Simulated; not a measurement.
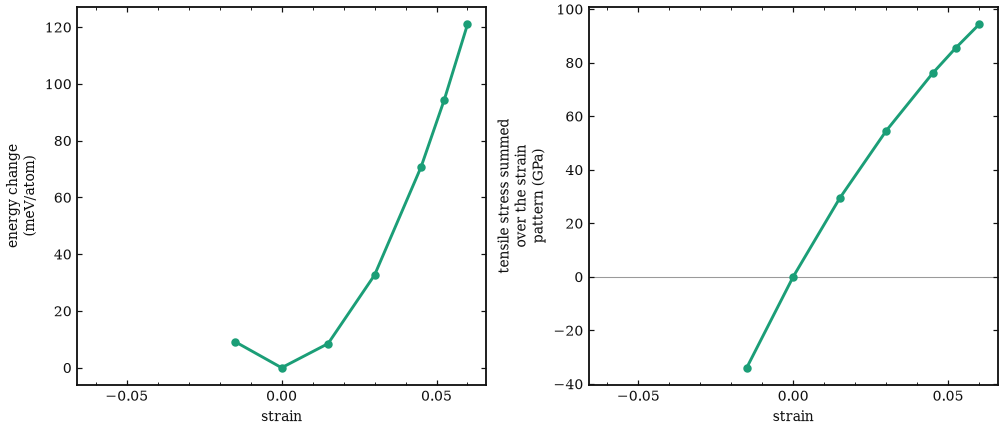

The picture above shows the energy change and tensile stress summed over the strain pattern against strain for BN, space group P6_3mc (No. 186).

The given structure:
```yaml
crystal:
  lattice:
    - [2.55458, 0.00000, 0.00000]
    - [-1.27729, 2.21233, 0.00000]
    - [0.00000, 0.00000, 4.22451]
  atoms:
    - { symbol: B, position: [0.66667, 0.33333, 0.99981] }
    - { symbol: B, position: [0.33333, 0.66667, 0.49981] }
    - { symbol: N, position: [0.66667, 0.33333, 0.62519] }
    - { symbol: N, position: [0.33333, 0.66667, 0.12519] }
```

How it was computed, with an electronic-structure code: homogeneous strain of a crystal along one Voigt pattern with engineering shear, fractional coordinates fixed, by plane-wave density functional theory with PAW datasets, free energies less that of the undisturbed cell; scalar-relativistic. Level: PBE, no spin polarisation.

- wave cutoff: 420 eV
- k mesh: 12×12×6
- occupations: Gaussian
- smearing width: 0.05 eV
- k shift: (0, 0, 0) (mesh steps)
- start: relaxed
- strain pattern: (1, 1, 0, 0, 0, 0) (xx yy zz yz xz xy with engineering shear)

The points at strain −0.0600, −0.0450 and −0.0300 are left out of the plot. What values does the calculation give there?

| strain | energy change (meV/atom) | tensile stress summed over the strain pattern (GPa) |
| --- | --- | --- |
| −0.0600 | 165 | −170 |
| −0.0450 | 89 | −118 |
| −0.0300 | 38 | −73 |

Cost: 10 of the runs behind this (PBE single point; inputs of 4 atoms) took 1.5 to 3.6 s of wall time each (median 3 s), on 1 to 2 threads of Arm Neoverse V1 or Intel Xeon Platinum 8259CL (Skylake/Cascade Lake). Launch command of the longest: `dft run input.yaml --threads 1 --pin off --max-ram 2560MiB --backend cpu --events-out ev --progress --plain --runs-dir out`. The hosts were shared with other jobs. The program was a development build.
